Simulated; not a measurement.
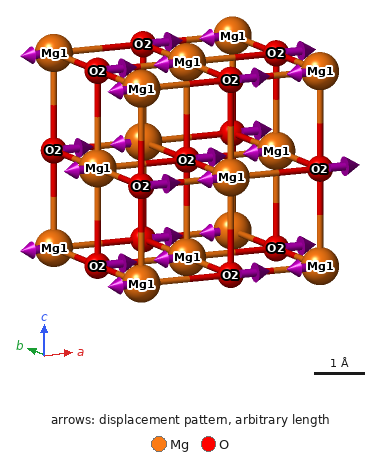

The lowest optical mode of crystalline MgO relaxed at 30 GPa, space group Fm-3m (No. 225), at the zone centre. The purple arrows give the relative displacements of the atoms. The picture is a ball-and-stick view of the conventional cell (4 times the calculation's cell), seen from a free direction. Lengths and directions refer to the drawn axes.

All numbers below come from an electronic-structure code, DFT PBEsol, scalar-relativistic, plane waves, PAW. Settings: plane-wave cutoff 420 eV; k-point mesh 10 × 10 × 10; occupations fixed; target pressure 30 GPa; no spin polarisation.

Frequencies are those without the non-analytic (LO–TO) term.

Is the structure stable against all modes at this point?

Answer. Yes: this softest mode has a real frequency, and so have all others here. That speaks for this wave vector alone: the rest of the zone isn't judged here. This is the T₁u mode (triply degenerate; one member of the set is drawn) at 524 cm⁻¹, the only optical level, infrared-active by symmetry. The O sublattice moves against the Mg sublattice, along a; it stretches short Mg–O bonds (2.01 Å); the kinetic energy is shared as O 60 %, Mg 40 %. Its infrared intensity is 26 (D/Å)²/amu for the set. The value is the transverse one; the longitudinal partner lies at 805 cm⁻¹.

The PBEsol phonon run behind this took 9.2 s of wall time on one thread of Arm Neoverse V1, with a peak memory of 0.34 GiB. The command was `dft run input.yaml --threads 1 --pin off --max-ram 3072MiB --backend cpu --events-out ev --progress --plain --runs-dir out`. The host was shared with other jobs. The program was a development build.
